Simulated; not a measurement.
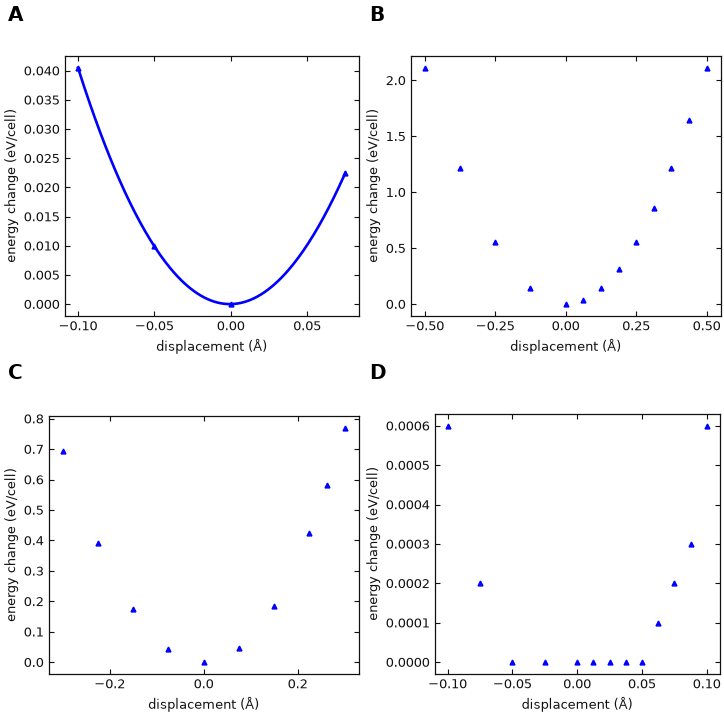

Each panel shows the energy change against displacement for one of these solids: Al₃GaN₄, Pm (No. 6), 10.7 Å³/atom, moved element Ga, direction [0.70711, -0.70711, 0.0]; GeSb₄Te₄, P-3m1 (No. 164), 29.8 Å³/atom, moved element Te, direction [0.0, -0.83148, 0.55556]; SnTe, Fm-3m (No. 225), 31.4 Å³/atom, moved element Te, direction [0.70711, 0.70711, 0.0]; Ta₂C, P-3m1 (No. 164), 13.6 Å³/atom, moved element Ta, direction [0.0, 0.0, 1.0].

Computed with an electronic-structure code: all atoms of one element of a crystal moved along a line, all else fixed, by plane-wave density functional theory with PAW datasets, free energies less that of the undisturbed cell, pressure positive in compression; scalar-relativistic. Level: PBEsol, no spin polarisation.

Q: Match the panels to the solids.

A: A is GeSb₄Te₄ (energy change from 0.0000 eV/cell to 0.0405 eV/cell); B is Ta₂C (energy change from 0.00 eV/cell to 2.11 eV/cell); C is Al₃GaN₄ (energy change from 0.0000 eV/cell to 0.7696 eV/cell); D is SnTe (energy change from 0.0000 eV/cell to 0.0006 eV/cell).

For SnTe, limits of the calculation: reference crystal is not relaxed.

Run times: 32 of the runs behind this (PBEsol single point; inputs of 2 to 9 atoms) needed 1.7 s to 2.3 min of wall time each (median 12 s), on 1 to 2 threads of various AMD EPYC, Arm Neoverse and Intel Xeon processors. The hosts were shared with other jobs. The program was a development build.
